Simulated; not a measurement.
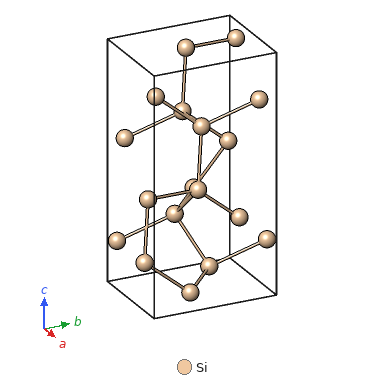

System: Si, space group Ia-3 (No. 206). The picture shows the cell.

Starting cell:
```yaml
crystal:
  lattice:
    - [-3.28369, 3.28369, -3.28369]
    - [-3.28369, -3.28369, 3.28369]
    - [0.00000, 6.56739, 6.56739]
  atoms:
    - { symbol: Si, position: [0.89776, 0.89776, 0.80114] }
    - { symbol: Si, position: [0.39776, 0.39776, 0.30114] }
    - { symbol: Si, position: [0.25000, 0.95448, 0.94890] }
    - { symbol: Si, position: [0.75000, 0.45448, 0.44890] }
    - { symbol: Si, position: [0.64776, 0.14776, 0.84666] }
    - { symbol: Si, position: [0.14776, 0.64776, 0.34666] }
    - { symbol: Si, position: [0.70448, 0.50000, 0.69890] }
    - { symbol: Si, position: [0.20448, 0.00000, 0.19890] }
    - { symbol: Si, position: [0.60224, 0.60224, 0.09666] }
    - { symbol: Si, position: [0.10224, 0.10224, 0.59666] }
    - { symbol: Si, position: [0.25000, 0.54552, 0.94890] }
    - { symbol: Si, position: [0.75000, 0.04552, 0.44890] }
    - { symbol: Si, position: [0.85224, 0.35224, 0.05114] }
    - { symbol: Si, position: [0.35224, 0.85224, 0.55114] }
    - { symbol: Si, position: [0.29552, 0.50000, 0.69890] }
    - { symbol: Si, position: [0.79552, 0.00000, 0.19890] }
```

Method: rigid opening of a crystal across a plane by lengthening cell vector c along the normal, one cut a cell, unrelaxed, by plane-wave density functional theory with PAW datasets, free energies less that of the undisturbed cell; scalar-relativistic. Level: LDA, no spin polarisation.

wave cutoff 420 eV; k mesh 7×7×4; occupations Gaussian; smearing width 0.15 eV; k shift (0, 0, 0) (mesh steps); start relaxed; height of the cut 0 (fraction of cell vector c).

Describe the result: the separation energy and traction against opening. The opening takes the values −0.30, 0.00, 0.25, 0.50, 1.00, 1.50, 2.00, 3.00, 4.50, 6.00 Å.

The energy levels off at about 3880 mJ/m², the work of separating the two rigid halves, or 1940 mJ/m² for each new face on average. The energy rises on both sides of the starting structure, which is therefore the lowest of these points. The separation energy is 619.3 mJ/m² at opening −0.30 Å and 3883.6 mJ/m² at 6.00 Å; the lowest computed point is at opening 0.00 Å (0.0 mJ/m²). The traction goes from −47.27 GPa at opening −0.30 Å to 0.02 GPa at 6.00 Å, not monotonically, with a high of 25.60 GPa at 0.50 Å.

```json
{"opening (Å)": "-0.30", "separation energy (mJ/m²)": "619.3", "traction (GPa)": "-47.27"}
{"opening (Å)": "0.00", "separation energy (mJ/m²)": "0.0", "traction (GPa)": "0.01"}
{"opening (Å)": "0.25", "separation energy (mJ/m²)": "259.1", "traction (GPa)": "18.38"}
{"opening (Å)": "0.50", "separation energy (mJ/m²)": "826.8", "traction (GPa)": "25.60"}
{"opening (Å)": "1.00", "separation energy (mJ/m²)": "2092.6", "traction (GPa)": "22.46"}
{"opening (Å)": "1.50", "separation energy (mJ/m²)": "2965.5", "traction (GPa)": "12.87"}
{"opening (Å)": "2.00", "separation energy (mJ/m²)": "3438.7", "traction (GPa)": "6.61"}
{"opening (Å)": "3.00", "separation energy (mJ/m²)": "3784.8", "traction (GPa)": "1.49"}
{"opening (Å)": "4.50", "separation energy (mJ/m²)": "3874.5", "traction (GPa)": "0.16"}
{"opening (Å)": "6.00", "separation energy (mJ/m²)": "3883.6", "traction (GPa)": "0.02"}
```

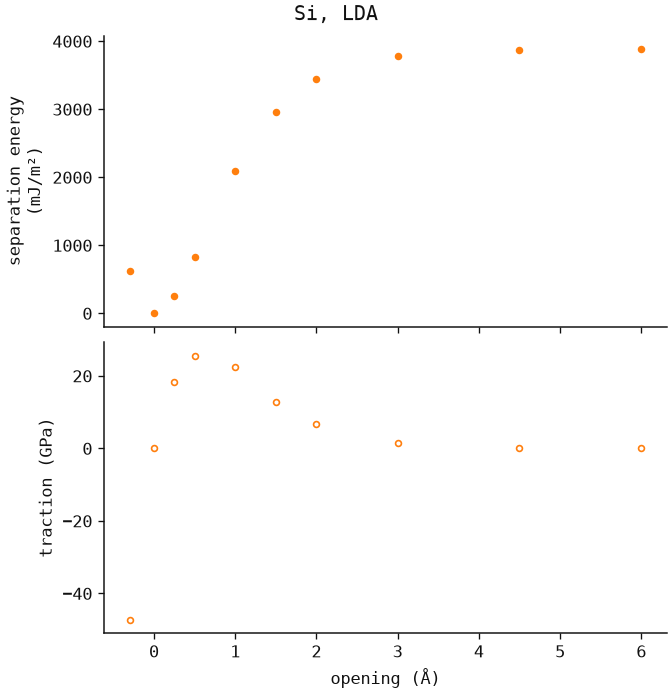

Cost: 10 of the runs behind this (LDA single point; inputs of 16 atoms) needed 29 s to 1.8 min of wall time each (median 61 s), on 2 threads of Intel Xeon Platinum 8259CL (Skylake/Cascade Lake). Launch command: `dft run input.yaml --threads 2 --pin off --max-ram 5120MiB --backend cpu --events-out ev --progress --plain --runs-dir out`. The hosts were shared, so the times are rough. The program was a development build.
